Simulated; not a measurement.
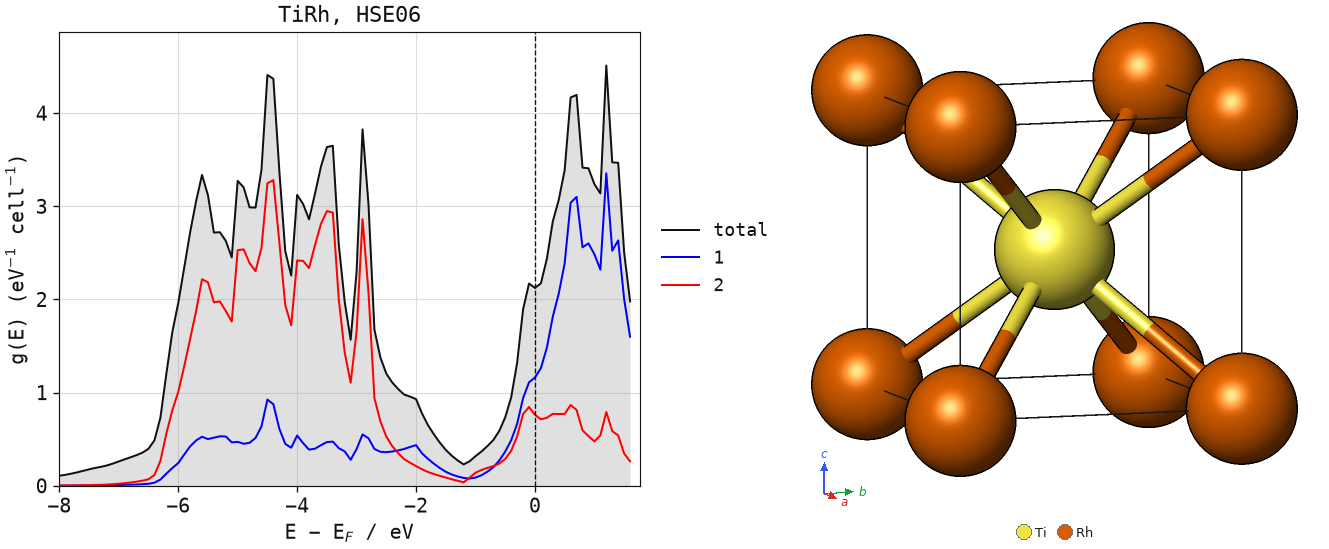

Density of states, beside the structure. Energies are counted from the Fermi level. The partial curves are projected on Löwdin-orthogonalised atomic shells.

System: TiRh, space group Pm-3m, 2 atoms in the cell.

Method: DFT HSE06, scalar-relativistic, plane waves, PAW, no spin polarisation, 8×8×8 k mesh, 420 eV cutoff, Gaussian smearing of 0.1 eV.

Question: Assign each number in the legend. The candidates: Rh 4d, Ti 3d.

Answer: 1 is Ti 3d; 2 is Rh 4d.

Question: Metal or insulator, and how many states lie at the Fermi level?

Answer: It is a metal. The density of states at the Fermi level isn't well fixed here: it changes fast, and within 0.3 eV it runs from 1.3 to 2.8 per eV and cell.

The cell is at −6 GPa in this functional.

Time and hardware: the HSE06 single point behind this (2 atoms in its input) took 4.9 min of wall time on 2 threads of Arm Neoverse V1. The host was shared with other jobs. The program was a development build.
